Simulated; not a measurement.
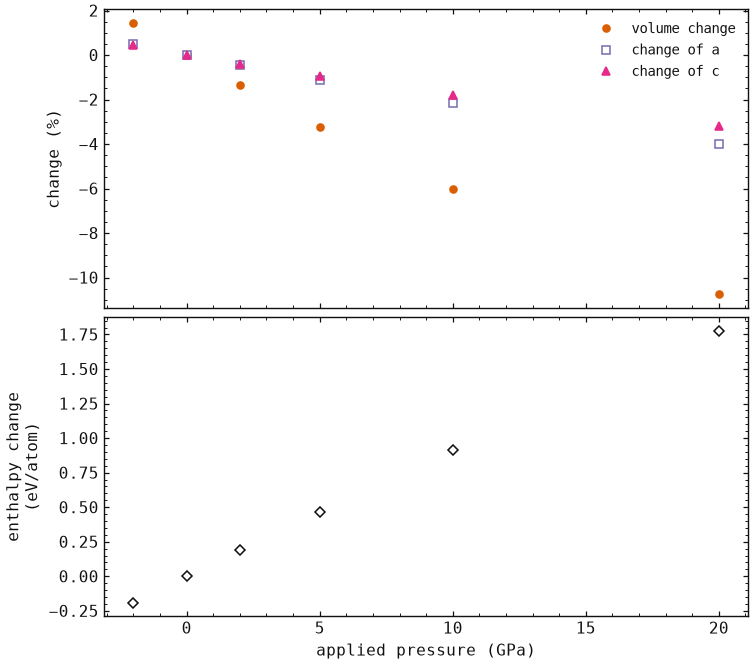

The plot gives the computed volume change, change of a, change of c and enthalpy change against applied pressure for Ti₃Si, space group P6_3/mmc (No. 194).

Starting cell:
```xyz
8
Lattice="5.5838 0.0000 0.0000 -2.7919 4.8357 0.0000 0.0000 0.0000 4.4732" Properties=species:S:1:pos:R:3 pbc="T T T"
Ti    1.4373    0.8298    3.3549
Ti    4.1465    0.8298    3.3549
Ti    2.7919    3.1761    3.3549
Ti    1.3546    4.0059    1.1183
Ti   -1.3546    4.0059    1.1183
Ti    0.0000    1.6596    1.1183
Si    0.0000    3.2238    3.3549
Si    2.7919    1.6119    1.1183
```

Method: volume, enthalpy and cell of a crystal along a series of hydrostatic pressures at zero temperature, keeping its symmetry; changes are against the given cell; the k mesh follows the cell and the gap; plane waves with PAW datasets, Γ-centred k mesh; energies extrapolated to zero smearing. Level: PBEsol, no spin polarisation.

wave cutoff 420 eV; occupations Gaussian; k mesh at zero pressure 6×6×8; smearing width at zero pressure 0.1 eV.

The change of b equals the change of a.

> How does the volume change vary with applied pressure?

It falls from 1.44 % at applied pressure −2 GPa to −10.76 % at 20 GPa.

> What does the change of a do across the range?

It falls from 0.50 % at applied pressure −2 GPa to −3.99 % at 20 GPa.

The computed values:

```tsv
applied pressure (GPa)	volume change (%)	change of a (%)	change of c (%)	enthalpy change (eV/atom)
-2	1.44	0.50	0.43	-0.19
0	0.00	0.00	0.00	0.00
2	-1.35	-0.47	-0.41	0.19
5	-3.22	-1.14	-0.96	0.46
10	-6.00	-2.16	-1.79	0.91
20	-10.76	-3.99	-3.20	1.78
```

Time and hardware: 6 timed runs behind this (inputs of 8 atoms) took 41 to 82 s of wall time each (median 53 s), on 2 threads of Intel Xeon at 2.5 GHz (Skylake/Cascade Lake). For example: PBEsol cell relaxation, 82 s. Launch command: `dft run input.yaml --threads 2 --pin off --max-ram 5120MiB --backend cpu --events-out ev --progress --plain --runs-dir out`. The hosts were shared with other jobs. The program was a development build.
